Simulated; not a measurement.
## Electronic structure of LiAlSi$_{2}$H$_{2}$O$_{7}$ in real space

```xyz
26
Lattice="4.9921 0.0000 0.0000 -0.0070 7.7057 0.0000 -0.0140 -3.5950 7.9222" Properties=species:S:1:pos:R:3 pbc="T T T"
Li    4.3329   -0.1200    2.3815
Li    1.8160    4.1047    5.4532
Al    4.3557   -1.7443    4.9136
Al    1.8309    0.3587    0.7920
Si    1.5001    3.5684    0.8615
Si    1.8606    5.8548    3.0145
Si    3.9904    0.6068    7.1037
Si    4.3110    3.7460    7.0788
H     3.3618    1.8210    3.8469
H     3.9682    2.3743    2.5359
H     0.8556    2.1034    4.0870
H     1.4804    1.6192    5.4183
O     1.6349    2.2447    4.6831
O     0.9109    4.0965    7.2344
O     4.1483    2.1724    6.6670
O     3.6753    4.6049    5.8350
O     4.4369   -0.2953    5.8620
O     0.9704    5.5126    4.3444
O     1.2086   -0.6387    2.1269
O     3.5388   -0.0453    0.5559
O     1.6653    2.0217    1.2496
O     4.9221    3.9041    0.5125
O     1.9625    4.4711    2.1380
O     3.3794   -1.4284    3.4735
O     2.4086    0.3854    7.4865
O     4.1379    1.7173    3.2393
```

Space group P1; a structure from a database of computed crystals, not necessarily the ambient phase.

All numbers below come from an electronic-structure code, DFT, PBE, plane-wave PAW, default files, scalar-relativistic.

Core electrons are frozen (PAW), and the valence fields are smoothed inside the atomic spheres.

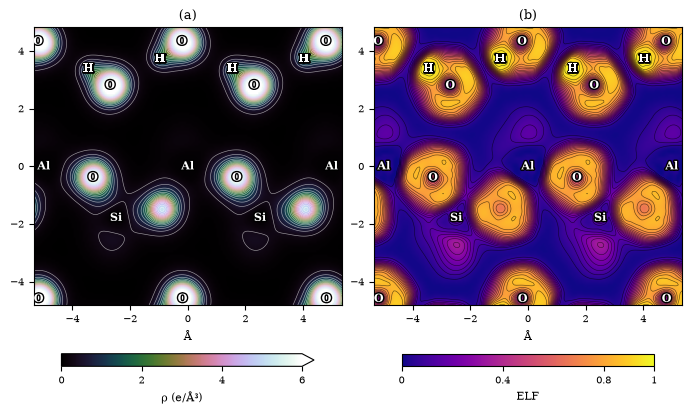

Figure 1. (a) valence electron density; (b) electron localisation function on the (011̄) plane of the conventional cell.

**Read the bonding off the picture.**

- The plane passes through Al, Si, H and O nuclei.
- Atoms just off the plane (O, 0.4 Å away) can leave unmarked features too.
- O–H (0.99 Å): ρ at the midpoint is about 3.7 e/Å³; the ELF climbs to about 1 towards the hydrogen, as it does in any bond to H (a covalent bond by its length).
- Si–O (1.64 Å): the density is about 1.2 e/Å³ at the midpoint; the ELF peaks at about 0.85 between the atoms: a shared but strongly polarised pair.
- Al–O (1.77 Å): the density is about 0.75 e/Å³ at the midpoint; the ELF peaks at about 0.85 in the valence shell of O, 0.6 Å from its nucleus, and is about 0.85 at the midpoint.
- Between the atoms the lowest density in this plane is 0.02 e/Å³.

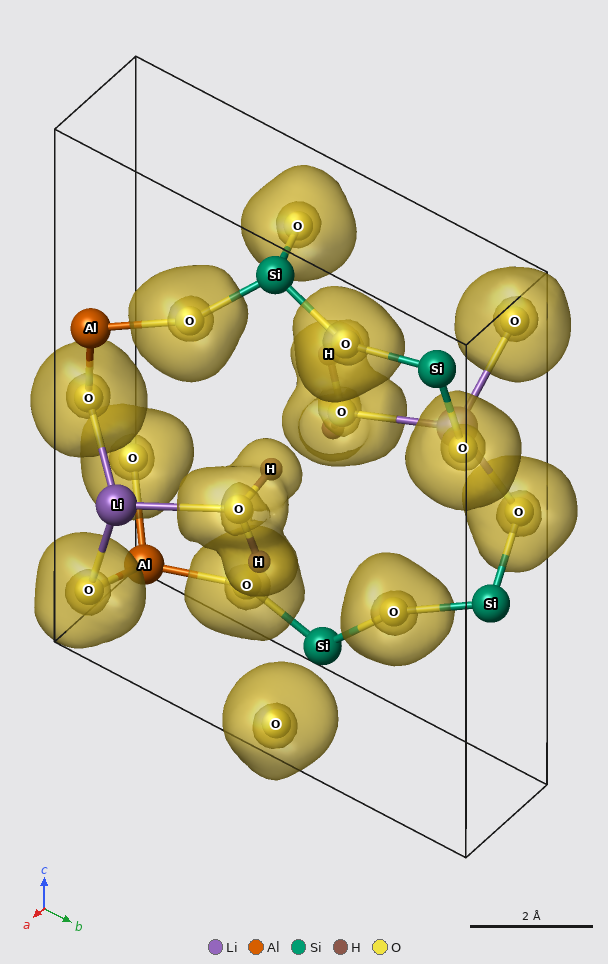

Figure 2. Isosurface of the electron localisation function at 0.7 (yellow), seen slightly off an axis. Core shells and regions of very low density are left out. Sticks mark near contacts.

**Where are the electrons localised?**

The ELF exceeds this value in twelve regions on O in which the atom's valence shell and bonds are merged and two joined regions spread over several atoms (H, O), in which their bonds and any lone pairs are merged, counted in one cell of 26 atoms. Any copies at cell faces, edges or corners count once.


O–H (0.98 Å): the ELF climbs to about 1 towards the hydrogen (an ordinary covalent bond to hydrogen). Si–O (1.60 Å): the ELF peaks at about 0.85 between the atoms, as expected for a shared but strongly polarised pair.

**Does the calculation give a band gap?**

It is gapped, with a Kohn–Sham gap of 4.9 eV on the k-point mesh (the band edges may lie off the mesh, which would make the gap smaller).

Time and hardware: the run behind this (26 atoms in its input) took 3 min of wall time on one thread of Intel Xeon at 2.5 GHz (Skylake/Cascade Lake), with a peak memory of 0.79 GiB. The command was `dft run input.yaml --threads 1 --pin off --max-ram 3072MiB --backend cpu --events-out ev --progress --plain --runs-dir out`. The host was shared, and the program was a development build.
